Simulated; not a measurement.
# Calculations on Ag

### Relaxation

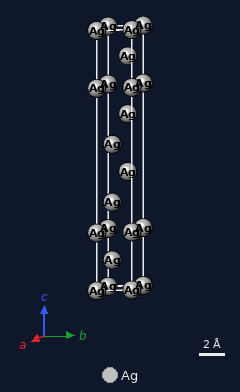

Solid Ag (set up in R-3m), before the relaxation. Style: spheres-only. Shown: the conventional cell (3 times the calculation's cell), slightly off an axis. Lengths and directions refer to the drawn axes.

These are results of an electronic-structure code, DFT PBEsol, scalar-relativistic, plane waves, PAW, not measurements.

The input:
```yaml
crystal:
  lattice:
    - [1.4730471633, 0.8504641762, 7.20465]
    - [-1.4730471633, 0.8504641762, 7.20465]
    - [0.0, -1.7009283525, 7.20465]
  atoms:
    - { symbol: Ag, position: [0.0, 0.0, 0.0] }
    - { symbol: Ag, position: [0.777719, 0.777719, 0.777719] }
    - { symbol: Ag, position: [0.222281, 0.222281, 0.222281] }
basis:
  ecutwfc: 420
kpoints:
  mp_grid: { grid: [18, 18, 18] }
hamiltonian:
  xc: pbesol
scf:
  occupations: { method: gaussian, width: 0.1 }
output:
  forces: true
  stress: true
  eigenvalues: true
relax:
  adjacent_minimum: "off"
  f_tol: 0.005
  max_steps: 80
  cell: { stress_tol: 0.05 }
```

Run as
```bash
dft run input.yaml --threads 1 --pin off --max-ram 2560MiB --backend cpu --events-out ev --progress --plain --runs-dir out
```

> Where does the relaxation end?

Over 3 accepted moves (4 points after the start) the energy falls by 35.0 meV per atom. Largest force component: 0.004 eV/Å at the start, 0.00069 eV/Å at the end. The pressure goes from −7.46 to 0.00 GPa. At 1 point the geometry stayed and the basis and grid were re-selected for the new cell (energy shift of 0.4 meV per atom at most each time). No atom moves by more than 0.005 Å relative to the cell. The drawn cell changes as follows: a = b 2.946 → 2.869 Å (−2.6 %), c 21.614 → 21.059 Å (−2.6 %); the volume changes by −7.6 %. Some distances before and after: Ag1–Ag1 2.946 → 2.869 Å, Ag1–Ag2 2.942 → 2.865 Å. The space group stays R-3m (No. 166). The run took 81 s on 1 thread of AMD EPYC 9R45 96-Core Processor (Zen 5) (shared host), peak memory 1 GiB.

History of the run:

| step | E − E(0), meV/atom | largest force component, eV/Å | pressure, GPa | volume, Å³/atom | note |
| --- | --- | --- | --- | --- | --- |
| 0 | 0.00 | 0.0040 | -7.46 | 18.052 |  |
| 1 | -3.29 | 0.0097 | 10.01 | 15.554 |  |
| 2 | -34.34 | 0.0004 | -1.48 | 16.893 |  |
| 3 | -35.42 | 0.0007 | -0.01 | 16.677 |  |
| 4 | -34.99 | 0.0007 | 0.00 | 16.677 | same geometry, new basis |

The end point in the same view:

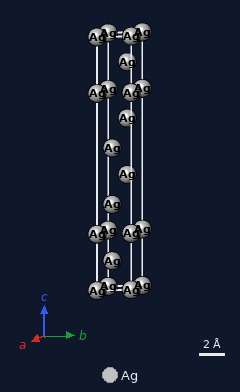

### A change

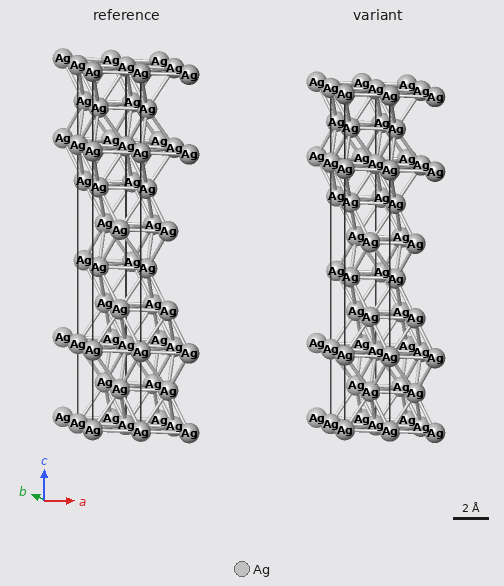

Left: a crystal of Ag (set up in R-3m). Right: the same structure after one change, at the same scale. Style: ball-and-stick. Shown: the conventional cell (3 times the calculation's cell), repeated 2 × 2 × 1 with one cell outlined, slightly off an axis. Lengths and directions refer to the drawn axes.

All numbers below come from an electronic-structure code, DFT PBEsol, scalar-relativistic, plane waves, PAW. Set-up: plane-wave cutoff 420 eV; k-point mesh 18 × 18 × 18; occupations gaussian; smearing width 0.1 eV; no spin polarisation.

The crystal is put under a hydrostatic pressure of 40 GPa. Cell and atoms are relaxed at that pressure.

How do the computed properties respond?

The drawn cell changes as follows: a = b 2.869 → 2.687 Å (−6.3 %), c 21.059 → 19.739 Å (−6.3 %); the volume changes by −17.7 %. The atoms keep their places relative to the cell (all moves are under 0.005 Å). Some distances before and after: Ag–Ag 2.868 → 2.685 to 2.690 Å. The space group stays R-3m (No. 166). The energy rises by 298 meV per atom. Pressure: 0.0 GPa before, 40.0 GPa after.

### Series

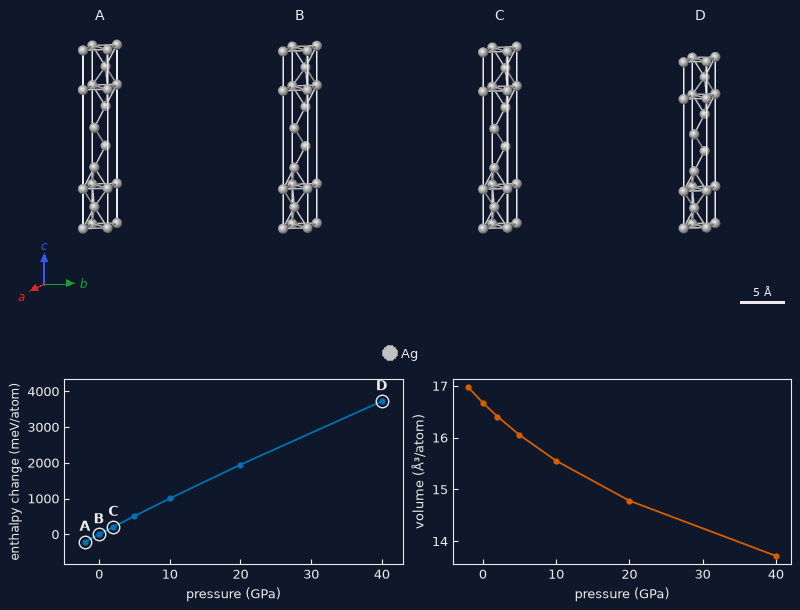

Members of a series of calculations on a crystal of Ag (set up in R-3m), marked on the first curve. Style: ball-and-stick. Shown: the conventional cell (3 times the calculation's cell), slightly off an axis. Lengths and directions refer to the drawn axes.

Method: DFT PBEsol, scalar-relativistic, plane waves, PAW. Set-up: plane-wave cutoff 420 eV; k-point mesh 18 × 18 × 18; occupations gaussian; smearing width 0.1 eV; no spin polarisation.

**Describe the series.**

The structure is relaxed at several pressures. A (pressure −2.0 GPa): enthalpy change −210 meV/atom, volume 16.98 Å³ per atom. B (pressure 0.0 GPa): enthalpy change 0.0 meV/atom, volume 16.68 Å³ per atom. C (pressure 2.0 GPa): enthalpy change 206 meV/atom, volume 16.41 Å³ per atom. D (pressure 40.0 GPa): enthalpy change 3723 meV/atom, volume 13.72 Å³ per atom. The rest compares A with D. Cell: a = b 2.886 → 2.687 Å (−6.9 %), c 21.186 → 19.739 Å (−6.8 %). Volume −19.2 %. Near-neighbour distances before and after: Ag–Ag 2.885 → 2.685 to 2.690 Å.
